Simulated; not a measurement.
## Band-structure calculation, with input and output: MgIn2Se4 (part 1 of 2)

- system: MgIn2Se4 (7 atoms in the cell)
- method: DFT, PBE0, plane waves, PAW, no spin polarisation

The structure derives from a Materials Project entry. The geometry comes from this level: r2scan-rvv10. Figures and captions count atoms from 1; the log counts them from 0 in places.

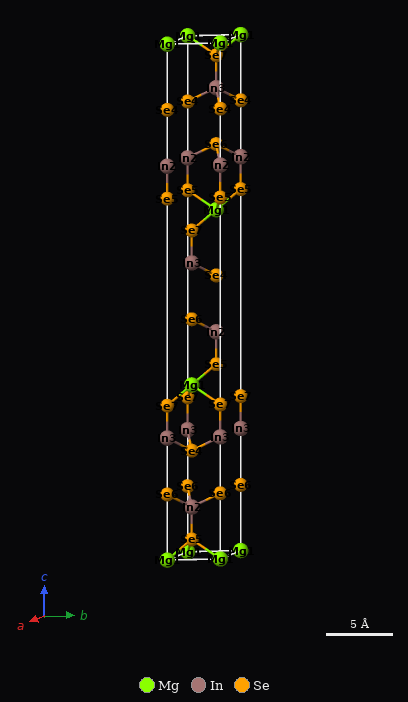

Figure 1. The structure (ball-and-stick view of the cell 3 times as large as that of the calculation, set on its symmetry axes, seen slightly off an axis; atoms are numbered from 1 in the order of the input). An atom can appear more than once, as a periodic image. Near neighbours in the periodic cell (some may lie outside the picture): Mg has 6 Se at 2.71 Å; In has 4 Se at 2.50 to 2.64 Å; Se has 3 In at 2.64 Å; Se has 1 In at 2.50 Å and 3 Mg at 2.71 Å.

### Input file
```yaml
crystal:
  lattice:
    - [2.0337987441, 1.1742142524, 13.2602322721]
    - [-2.0337987441, 1.1742142524, 13.2602322721]
    - [0.0, -2.3484285048, 13.2602322721]
  atoms:
    - { symbol: Mg, position: [0.0, 0.0, 0.0] }
    - { symbol: In, position: [0.7634337782, 0.7634337782, 0.7634337782] }
    - { symbol: In, position: [0.2365662218, 0.2365662218, 0.2365662218] }
    - { symbol: Se, position: [0.872726722, 0.872726722, 0.872726722] }
    - { symbol: Se, position: [0.7006153022, 0.7006153022, 0.7006153022] }
    - { symbol: Se, position: [0.127273278, 0.127273278, 0.127273278] }
    - { symbol: Se, position: [0.2993846978, 0.2993846978, 0.2993846978] }
kpoints:
  mp_grid: { grid: [4, 4, 4] }
  band_path:
    path:
      - [0.0, 0.0, 0.0]
      - [0.5, 0.5, 0.5]
      - [0.8281057475, 0.1718942525, 0.5]
      - [0.5, -0.1718942525, 0.1718942525]
      - [0.5, 0.0, 0.0]
      - [0.3359471263, -0.3359471263, 0.0]
      - [0.6640528737, 0.0, 0.3359471263]
      - [0.5, 0.0, 0.5]
      - [0.083333, 0.182292, 0.182292]
    npoints: 1
hamiltonian:
  xc: pbe0
scf:
  occupations: { method: fixed }
  n_extra_bands: 5
output:
  forces: true
  stress: true
  eigenvalues: true
```

Run on 4 threads of Arm Neoverse V2, 24 GiB of memory available, shared host.

Launched with:
```bash
dft run input.yaml --threads 4 --pin off --max-ram 5529MiB --backend cpu --events-out ev --progress --plain --runs-dir out
```

### Output
```
Warning: output.stress: scf.convergence.dr2_threshold = 1e-7 eV (the SCF's general default) is looser than the 7e-10 eV advised for a printed stress (1e-10 eV for each atom of the cell: 7). What an SCF threshold leaves in a stress goes as its square root, and in the free energy as the threshold itself, and one threshold admits the most on a small cell: of the crystals measured, under no hybrid functional and no lock of the moments, on runs that ended without the residual-converged pass, on stresses that held no estimate of that error, the worst erred by over 100 MPa in a component at 1e-7 eV an atom and by under 5 at 1e-10. Set scf.convergence.dr2_threshold to 7e-10 eV or tighter. The threshold is an SCF's pass mark: one that does not reach it within its budget of iterations ends unconverged, or closes short of it on a stop that the run arms, and scf.convergence.dr2_threshold's page says what that costs each kind of run
Warning: output.stress: scf.exx.energy_threshold = 1e-6 eV is looser than the 7e-8 eV advised for a stress under a hybrid functional (1e-8 eV for each atom of the cell: 7). Every SCF of the exchange loop can meet its threshold on dr2 while the loop round them stops early: no threshold on dr2 bounds what that leaves in the stress. Set scf.exx.energy_threshold to 7e-8 eV or tighter. The threshold is the loop's pass mark: a loop that does not reach it within its budget of cycles ends unconverged, and scf.exx.energy_threshold's page has the law
basis.fft_grid_basis auto: the FFT boxes are laid along the combinations [[1, 0, -1], [0, 1, -1], [0, 0, 1]] of the cell's own vectors, 4.068, 4.068 and 13.467 Å long. The dense box has 30×30×96 points. Along the cell's own vectors, as sized, it would have 96×96×96, 10.24 times as many. Of the 12 symmetry operations that the crystal satisfies within crystal.symmetry.tolerance (time reversal apart; of a slab, those that keep its plane) the dense box along the cell's own vectors carries 12, and the one as laid loses 8 of those. basis.fft_grid_basis: typed keeps the cell's own vectors: state it where this run's energies or levels are differenced outside the engine with another run's, or held beside a run that keeps those vectors.
scf.n_extra_bands = 5 over 50 filled bands (N_el = 100.0): the run solves 55 bands
Engine: dft, aarch64-unknown-linux-gnu
Pseudopotentials: kind: paw
Pseudopotential: Mg, paw, valence charge 10, recommended cutoff 420 eV (normal), Mg.paw
Pseudopotential: In, paw, valence charge 13, recommended cutoff 420 eV (normal), In.paw
Pseudopotential: Se, paw, valence charge 16, recommended cutoff 420 eV (normal), Se.paw
Functional definition: PBE0
  parameter a = 0.25
  parameter kappa = 0.804
  parameter beta = 0.06672455060314922
  exchange = (1 - a)*pbe_x(kappa = kappa, mu = beta*pi^2/3) + a*exact_x
  correlation = pbe_c(beta = beta)
davidson cushion auto → on  (no smearing: the cushion is to keep the highest requested band from converging to the state above it; pin scf.eigensolver.cushion to override)
Crystal: 7 atoms, lattice volume = 190.002 Å³
Basis set: ecut = 420 eV, 3717 PW (Γ), FFT grids on a1−a3, a2−a3, a3, exchange–correlation on 60×60×192 points (8 copies of the dense FFT grid, shifted against one another)
Bands: 55, of which v1, the nominal top of the filled ones, is band 50 counted from 1 (49 counted from 0)
Symmetry: 12 space group operations
Space group: R-3m (ITA 166), of the structure as read, at distance tolerance 5.7e-5 Å
k-points: 13 of 64
Non-local potential: Mg, projectors of the file, l = 0: 3, l = 1: 2, l = 2: 1
Non-local potential: In, projectors of the file, l = 0: 2, l = 1: 2, l = 2: 2, l = 3: 2
Non-local potential: Se, projectors of the file, l = 0: 2, l = 1: 2, l = 2: 3, l = 3: 1
PAW form: soft (Blöchl's): semilocal exchange-correlation on the pseudo side does not see the compensation charge
PAW frozen core: Mg, regenerated for the run's functional, and the local potential with it (the file was generated under x = pbe(κ = 0.804, μ = 0.2195149727645171), c = pbe(β = 0.06672455060314922))
PAW frozen core: In, regenerated for the run's functional, and the local potential with it (the file was generated under x = pbe(κ = 0.804, μ = 0.2195149727645171), c = pbe(β = 0.06672455060314922))
PAW frozen core: Se, regenerated for the run's functional, and the local potential with it (the file was generated under x = pbe(κ = 0.804, μ = 0.2195149727645171), c = pbe(β = 0.06672455060314922))
PAW one-centre angular grid: Mg, 110 points (default); XC on 64 Gauss nodes
PAW one-centre angular grid: In, 590 points (default); XC on 64 Gauss nodes
PAW one-centre angular grid: Se, 590 points (default); XC on 64 Gauss nodes
Initial density: superposition of atomic densities (neutral atoms: chi_scale 0, normalization atom), corrected by the library's trained network
Initial wavefunctions: pseudopotential atomic-orbital guess
Functional: x = pbe(κ = 0.804, μ = 0.2195149727645171), c = pbe(β = 0.06672455060314922), warm-up for x = 0.75 pbe(κ = 0.804, μ = 0.2195149727645171) + 0.25 exact, c = pbe(β = 0.06672455060314922)
SCF iter   1: F=—  HF=-35000.899153 eV  |F-HF|=—  |Δ(HF+E_count)|=         —  Δρ=1.33e-3  dr2=6.98e-3  ethr=1.77e-3  ⟨swp⟩=7.0  Hψ=2894  notcnv=0
preconditioner: auto → none  [insulator: Δε(μ)=0.456 eV  Ē_g=11.903 eV  n_scr=52 (ndim 8)  ℏωp=19.4 eV  f_vac=0.097]
SCF iter   2: F=—  HF=-35000.901393 eV  |F-HF|=—  |Δ(HF+E_count)|=   2.24e-3  Δρ=1.01e-3  dr2=1.64e-2  ethr=6.98e-6  ⟨swp⟩=5.1  Hψ=2500  notcnv=0  defer=1
SCF iter   3: F=—  HF=-35000.900012 eV  |F-HF|=—  |Δ(HF+E_count)|=   1.38e-3  Δρ=6.10e-4  dr2=6.11e-3  ethr=6.98e-6  ⟨swp⟩=4.5  Hψ=1785  notcnv=0
iter 4 solved again at ethr=5.76e-7 eV; its pass at ethr=6.11e-6 eV (dr2=5.76e-4 eV) is discarded
SCF iter   4: F=—  HF=-35000.899340 eV  |F-HF|=—  |Δ(HF+E_count)|=   6.72e-4  Δρ=2.49e-4  dr2=5.75e-4  ethr=5.76e-7  ⟨swp⟩=2.7  Hψ=3201  notcnv=0
SCF iter   5: F=—  HF=-35000.899331 eV  |F-HF|=—  |Δ(HF+E_count)|=   8.65e-6  Δρ=1.02e-4  dr2=3.84e-5  ethr=5.75e-7  ⟨swp⟩=3.6  Hψ=1676  notcnv=0
SCF iter   6: F=-35000.899348 eV  HF=-35000.899344 eV  |F-HF|=3.38e-6  |Δ(HF+E_count)|=   1.32e-5  Δρ=3.75e-5  dr2=1.65e-6  ethr=3.84e-8  ⟨swp⟩=4.1  Hψ=1796  notcnv=0
SCF 1 stopped early in 6 iterations: F = -35000.899348 eV  dr2 = 1.65e-6
  greatest PAW one-centre occupation: 1.000 electrons in one spin orbital (limit 2), on the Mg atom at site 0 (counted from 0), in its partial waves of l = 0
Initial density: handed on by an earlier stage of this run
Initial wavefunctions: those handed on with the density
Functional: x = 0.75 pbe(κ = 0.804, μ = 0.2195149727645171) + 0.25 exact, c = pbe(β = 0.06672455060314922)
Frozen-core exchange: fock
SCF iter   1: F=—  HF=-35014.053854 eV  |F-HF|=—  |Δ(HF+E_count)|=         —  Δρ=4.59e-3  dr2=3.57e-2  ethr=1.65e-8  ⟨swp⟩=11.4  Hψ=4707  notcnv=0
preconditioner: auto → none  [insulator: Δε(μ)=1.956 eV  Ē_g=14.424 eV  n_scr=52 (ndim 8)  ℏωp=19.4 eV  f_vac=0.099]
SCF iter   2: F=—  HF=-35014.032245 eV  |F-HF|=—  |Δ(HF+E_count)|=   2.16e-2  Δρ=2.15e-3  dr2=1.12e-2  ethr=1.65e-8  ⟨swp⟩=7.8  Hψ=3836  notcnv=0
SCF iter   3: F=—  HF=-35014.031262 eV  |F-HF|=—  |Δ(HF+E_count)|=   9.83e-4  Δρ=9.20e-4  dr2=9.10e-3  ethr=1.65e-8  ⟨swp⟩=7.7  Hψ=3366  notcnv=0  defer=3
SCF iter   4: F=—  HF=-35014.063049 eV  |F-HF|=—  |Δ(HF+E_count)|=   3.18e-2  Δρ=1.11e-3  dr2=2.73e-3  ethr=1.65e-8  ⟨swp⟩=7.4  Hψ=3586  notcnv=0
SCF iter   5: F=—  HF=-35014.062541 eV  |F-HF|=—  |Δ(HF+E_count)|=   5.09e-4  Δρ=2.86e-4  dr2=7.88e-4  ethr=1.65e-8  ⟨swp⟩=5.4  Hψ=2990  notcnv=0
SCF iter   6: F=—  HF=-35014.062460 eV  |F-HF|=—  |Δ(HF+E_count)|=   8.05e-5  Δρ=1.70e-4  dr2=3.51e-4  ethr=1.65e-8  ⟨swp⟩=5.0  Hψ=2631  notcnv=0
SCF iter   7: F=—  HF=-35014.063524 eV  |F-HF|=—  |Δ(HF+E_count)|=   1.06e-3  Δρ=2.37e-4  dr2=4.33e-4  ethr=1.65e-8  ⟨swp⟩=5.0  Hψ=2751  notcnv=0
SCF iter   8: F=—  HF=-35014.063451 eV  |F-HF|=—  |Δ(HF+E_count)|=   7.31e-5  Δρ=1.01e-4  dr2=8.06e-5  ethr=1.65e-8  ⟨swp⟩=4.7  Hψ=1979  notcnv=0
SCF iter   9: F=-35014.063436 eV  HF=-35014.063439 eV  |F-HF|=3.06e-6  |Δ(HF+E_count)|=   1.21e-5  Δρ=2.49e-5  dr2=9.22e-6  ethr=1.65e-8  ⟨swp⟩=3.8  Hψ=1726  notcnv=0
SCF 2 stopped early in 9 iterations: F = -35014.063436 eV  dr2 = 9.22e-6
  Residual-converged pass: ⟨swp⟩=4.0  Hψ=2542  notcnv=0  max |occ|·‖R‖ = 6.3e-6 eV (tolerance 6.7e-6 eV)  dr2=9.00e-6  dr2_onsite=1.11e-7  max |Δocc| = 0.0e0
hybrid outer 1: dexx = +3.931e-2 eV, tail = 2.53e-4 eV
Frozen-core exchange: fock
SCF iter   1: F=—  HF=-35014.063855 eV  |F-HF|=—  |Δ(HF+E_count)|=         —  Δρ=4.46e-5  dr2=4.57e-6  ethr=1.26e-6  ⟨swp⟩=2.5  Hψ=1580  notcnv=0
preconditioner: auto → none  [insulator: Δε(μ)=1.963 eV  Ē_g=14.443 eV  n_scr=52 (ndim 8)  ℏωp=19.4 eV  f_vac=0.101]
SCF iter   2: F=—  HF=-35014.063860 eV  |F-HF|=—  |Δ(HF+E_count)|=   5.29e-6  Δρ=2.83e-5  dr2=1.28e-6  ethr=3.99e-9  ⟨swp⟩=4.0  Hψ=2871  notcnv=0
SCF iter   3: F=—  HF=-35014.063860 eV  |F-HF|=—  |Δ(HF+E_count)|=   1.58e-7  Δρ=8.84e-6  dr2=5.60e-7  ethr=7.04e-10  ⟨swp⟩=3.0  Hψ=2044  notcnv=0
SCF iter   4: F=—  HF=-35014.063863 eV  |F-HF|=—  |Δ(HF+E_count)|=   3.17e-6  Δρ=8.43e-6  dr2=3.71e-7  ethr=5.31e-11  ⟨swp⟩=5.7  Hψ=3010  notcnv=0  defer=5
SCF iter   5: F=—  HF=-35014.063863 eV  |F-HF|=—  |Δ(HF+E_count)|=   7.69e-8  Δρ=1.60e-6  dr2=1.54e-8  ethr=5.31e-11  ⟨swp⟩=4.7  Hψ=1972  notcnv=0
SCF iter   6: F=—  HF=-35014.063863 eV  |F-HF|=—  |Δ(HF+E_count)|=   9.66e-8  Δρ=1.41e-6  dr2=6.09e-9  ethr=3.30e-12 (applied; sched 2.39e-12)  ⟨swp⟩=5.7  Hψ=2561  notcnv=0  defer=2
SCF iter   7: F=—  HF=-35014.063863 eV  |F-HF|=—  |Δ(HF+E_count)|=   1.85e-9  Δρ=1.75e-7  dr2=9.24e-10  ethr=2.54e-12 (applied; sched 2.39e-12)  ⟨swp⟩=3.5  Hψ=1986  notcnv=0
SCF iter   8: F=-35014.063863 eV  HF=-35014.063863 eV  |F-HF|=1.38e-10  |Δ(HF+E_count)|=   5.79e-9  Δρ=3.35e-7  dr2=2.55e-10  ethr=2.55e-12 (applied; sched 1.00e-12)  ⟨swp⟩=6.2  Hψ=1961  notcnv=0
SCF 3 converged in 8 iterations: F = -35014.063863 eV  dr2 = 2.55e-10
  Residual-converged pass: ⟨swp⟩=3.0  Hψ=1728  notcnv=0  max |occ|·‖R‖ = 5.9e-7 eV (tolerance 6.0e-7 eV)  dr2=2.55e-10  dr2_onsite=2.61e-11  max |Δocc| = 0.0e0
hybrid outer 2: dexx = +4.236e-6 eV, tail = 1.41e-7 eV, Δε = 4.15e-3 eV (about 1.79e-4 eV left of the loop's levels), ΔF = 6.05e-3 eV/Å (tail 1.18e-3)
Frozen-core exchange: fock
SCF iter   1: F=—  HF=-35014.063863 eV  |F-HF|=—  |Δ(HF+E_count)|=         —  Δρ=1.23e-6  dr2=1.91e-9  ethr=7.07e-10  ⟨swp⟩=3.6  Hψ=1600  notcnv=0
SCF iter   2: F=-35014.063863 eV  HF=-35014.063863 eV  |F-HF|=2.91e-11  |Δ(HF+E_count)|=   2.40e-9  Δρ=4.56e-7  dr2=3.19e-10  ethr=3.59e-12 (applied; sched 1.73e-12)  ⟨swp⟩=4.1  Hψ=2794  notcnv=0
SCF 4 converged in 2 iterations: F = -35014.063863 eV  dr2 = 3.19e-10
  Residual-converged pass: ⟨swp⟩=2.0  Hψ=1497  notcnv=0  max |occ|·‖R‖ = 4.6e-7 eV (tolerance 6.0e-7 eV)  dr2=3.19e-10  dr2_onsite=1.27e-10  max |Δocc| = 0.0e0
```

The PBE0 single point behind this (7 atoms in its input) took 3.5 min on 4 threads of Arm Neoverse V2. The machine was shared with other jobs. The program was a development build.
